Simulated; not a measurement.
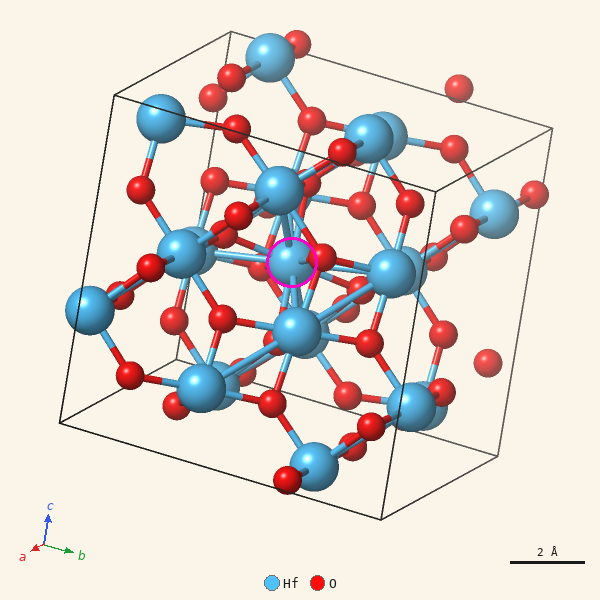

The crystal in a ball-and-stick representation, seen slightly off an axis. The parallelepiped is the supercell. The host is HfO2, in a cell of 48 sites, and the cell is neutral. A ring marks the defect's site.

Name the defect and give its surroundings.

Answer. An interstitial hafnium atom. It is bonded to six Hf and six O (about 2.8 to 2.9 Å to Hf, 2.2 Å to O). Some metal-metal contacts may not be counted.

The atoms were relaxed in the host's cell with DFT PBEsol, scalar-relativistic, plane waves, PAW.

Cost: the PBEsol relaxation behind this (49 atoms in its input) took 6.1 min of wall time on 4 threads of AMD EPYC 9B14 (Zen 4), with a peak memory of 4.4 GiB. The machine was shared with other jobs. The program was a development build.
